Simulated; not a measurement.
# SiO$_{2}$: what the fields show

Input file:

```
crystal:
  lattice:
    - [-3.56095445, 3.56095445, 8.88505009]
    - [3.56095445, -3.56095445, 8.88505009]
    - [3.56095445, 3.56095445, -8.88505009]
  atoms:
    - { symbol: Si, position: [0.43412618, 0.214502315, 0.219623865] }
    - { symbol: Si, position: [0.964502315, 0.24487845, 0.280376135] }
    - { symbol: Si, position: [0.964502315, 0.68412618, 0.719623865] }
    - { symbol: Si, position: [0.31587382, 0.035497685, 0.280376135] }
    - { symbol: Si, position: [0.75512155, 0.035497685, 0.719623865] }
    - { symbol: Si, position: [0.99487845, 0.214502315, 0.780376135] }
    - { symbol: Si, position: [0.785497685, 0.00512155, 0.219623865] }
    - { symbol: Si, position: [0.785497685, 0.56587382, 0.780376135] }
    - { symbol: O, position: [0.234052185, 0.234052185, 0.0] }
    - { symbol: O, position: [0.984052185, 0.484052185, 0.5] }
    - { symbol: O, position: [0.515947815, 0.015947815, 0.5] }
    - { symbol: O, position: [0.765947815, 0.765947815, 0.0] }
    - { symbol: O, position: [0.564330595, 0.064330595, 0.12866119] }
    - { symbol: O, position: [0.814330595, 0.185669405, 0.0] }
    - { symbol: O, position: [0.185669405, 0.814330595, 0.0] }
    - { symbol: O, position: [0.935669405, 0.435669405, 0.87133881] }
    - { symbol: O, position: [0.185669405, 0.185669405, 0.37133881] }
    - { symbol: O, position: [0.935669405, 0.064330595, 0.5] }
    - { symbol: O, position: [0.564330595, 0.435669405, 0.5] }
    - { symbol: O, position: [0.814330595, 0.814330595, 0.62866119] }
    - { symbol: O, position: [0.375, 0.125, 0.25] }
    - { symbol: O, position: [0.875, 0.125, 0.25] }
    - { symbol: O, position: [0.875, 0.625, 0.75] }
    - { symbol: O, position: [0.875, 0.125, 0.75] }
kpoints:
  mp_grid: { grid: [4, 4, 4] }
scf:
  occupations: { method: fermi_dirac, width: 0.02 }
hamiltonian:
  xc: r2scan
  pseudopotentials: { kind: paw, frozen_core: stored }
output:
  forces: true
  stress: true
  populations: true
  efg: { quadrupole_moments_barn: { O: -0.02558 } }
  write_density: true
  write_potential: true
  elf: true
  volumetric_format: npy
```

Command:

```sh
dft run input.yaml --threads 1 --pin off --max-ram 3072MiB --backend cpu --events-out ev --progress --plain --runs-dir out
```

Below, planes, directions and counts refer to the conventional cell (a = 7.12 Å, b = 7.12 Å, c = 17.77 Å, α = 90.00°, β = 90.00°, γ = 90.00°).

Space group I4₁/amd; a cell that goes back to a database of computed crystals (as listed there, or changed since), not necessarily the ambient phase.

The calculation used DFT, r2SCAN, plane-wave PAW, default files, scalar-relativistic, frozen cores.

In a PAW calculation such maps are meaningful between the atoms, not at the nuclei.

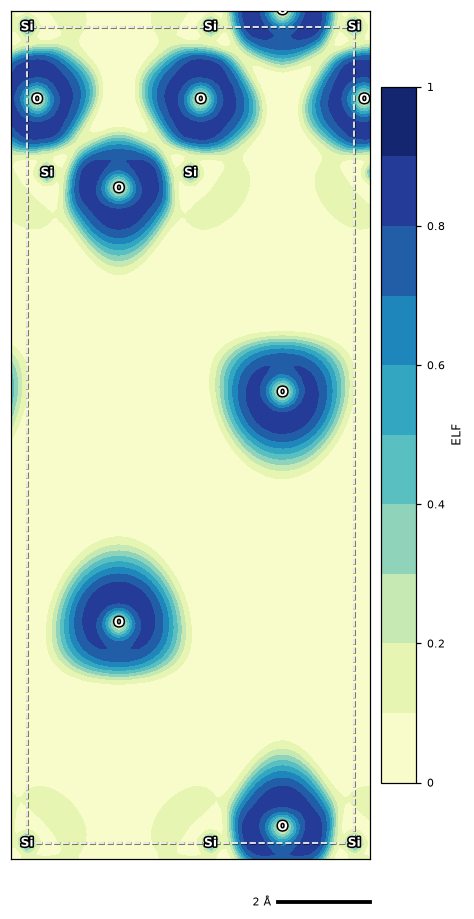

Figure 1. Electron localisation function on the (100) plane of the conventional cell.

**What does the map show?**

Atoms in the plane: Si and O. Si–O (1.61 Å): the ELF peaks at about 0.85 between the atoms; a shared but strongly polarised pair. The ELF also peaks beside O, away from the bonds: lone-pair regions.

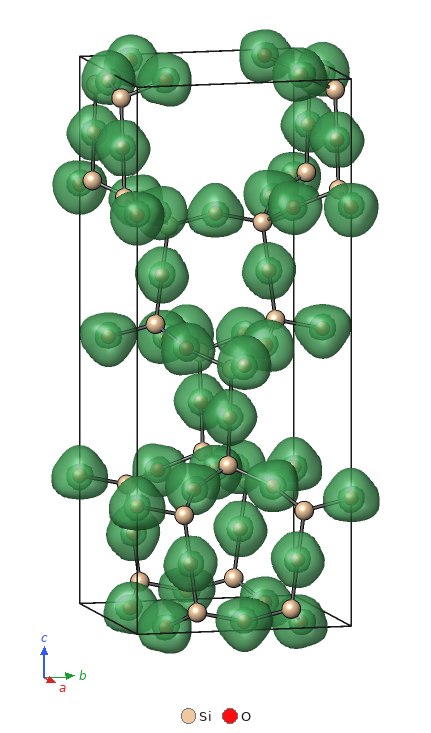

Figure 2. Isosurface of the ELF at 0.75 (green), seen slightly off an axis. Only the valence region is drawn (cores and ρ < 0.01 e/Å³ removed). Sticks mark near contacts.

**What do the ELF domains correspond to?**

At this value the surface marks out 32 regions on O in which the atom's valence shell and bonds are merged, counted in one cell of 48 atoms. Regions shared between cells count once.


Si–O (1.60 Å): the ELF peaks at about 0.85 between the atoms; a shared but strongly polarised pair.

**Metal or insulator at this level of theory?**

It is gapped, with a Kohn–Sham gap of 6.5 eV on the k-point mesh, an upper bound to the gap of this method.

Run time: the run behind this (24 atoms in its input) needed 2 min (wall time) on one thread of Intel Xeon Platinum 8259CL (Skylake/Cascade Lake), with a peak memory of 2.7 GiB. The host was shared with other jobs. The program was a development build.
